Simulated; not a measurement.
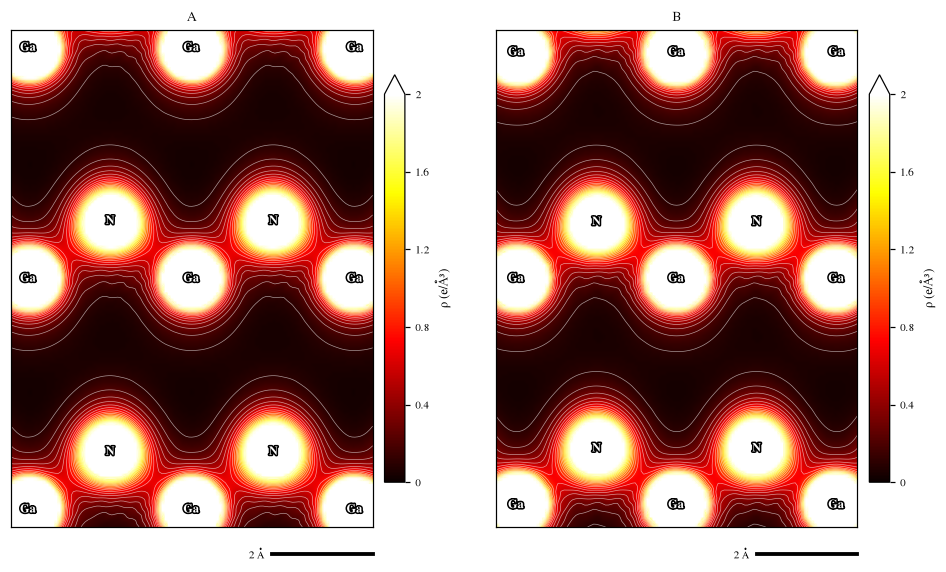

GaN. The valence electron density of two cells that differ in size, on the (101̄) plane of each (indices in the axes of the calculation cell), at one length scale and on one colour scale: A has 12.1 Å³ an atom and B 11.4.

These are results of Kohn-Sham DFT of a periodic cell, RPBE, built-in PAW, not measurements.

**What changes from the larger cell to the smaller?**

From the larger cell to the smaller, the shortest Ga–N contact goes from 1.99 to 1.95 Å, and the density at its midpoint from 0.69 to 0.74 e/Å³; the pressure goes from −1.1 to 9 GPa; the Kohn–Sham gap goes from 1.4 eV to 1.8 eV.

Cost: of two timed runs behind this (RPBE single point; inputs of 2 atoms), the shorter took 0.95 s of wall time and the longer 0.98 s, on 2 threads of AMD EPYC 7B13 (Zen 3). The hosts were shared, and the program was a development build.
